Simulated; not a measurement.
```xyz
8
Lattice="3.3498 0.0000 0.0000 0.0000 3.3498 0.0000 0.0000 0.0000 11.4802" Properties=species:S:1:pos:R:3 pbc="T T T"
Nb    0.0000    1.6749    5.7387
Nb    1.6749    0.0000   11.4788
Nb    0.0000    0.0000    2.8687
Nb    1.6749    1.6749    8.6088
P     0.0000    1.6749    0.9500
P     1.6749    0.0000    6.6901
P     1.6749    1.6749    3.8200
P     0.0000    0.0000    9.5602
```

Space group I4₁md; a structure from a database of computed crystals, not necessarily the ambient phase; computed pressure about −3 GPa in this cell.

Method: Kohn-Sham DFT of a periodic cell, HSE06 form with a typed share of exact exchange, built-in PAW.

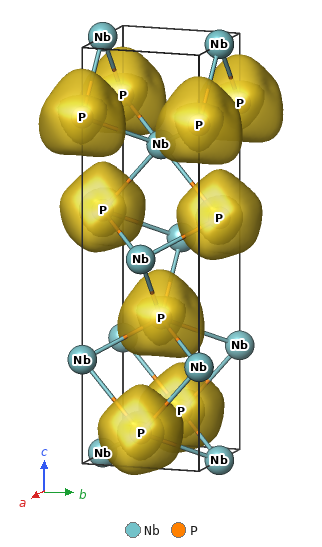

NbP. Isosurface of the ELF at 0.65 (yellow), seen slightly off an axis. Only the valence region is drawn (cores and ρ < 0.01 e/Å³ removed). Sticks mark near contacts.

In a PAW calculation such maps are meaningful between the atoms, not at the nuclei.

**Identify the bonds, lone pairs and shells in this picture.**

The surface consists of four regions wrapped around P (the valence shell of each), counted in one cell of 8 atoms. Regions shared between cells count once.

Values along the shortest contacts:
Nb–P (2.55 Å): the ELF peaks at about 0.80 in the valence shell of P, 0.8 Å from its nucleus, and is about 0.35 at the midpoint.

The run behind this (4 atoms in its input) needed 2.2 min of wall time on 2 threads of Intel Xeon at 2.7 GHz, with a peak memory of 2.7 GiB. The command was `dft run input.yaml --threads 2 --pin off --max-ram 5632MiB --backend cpu --events-out ev --progress --plain --runs-dir out`. The host was shared, so the time is rough. The program was a development build.
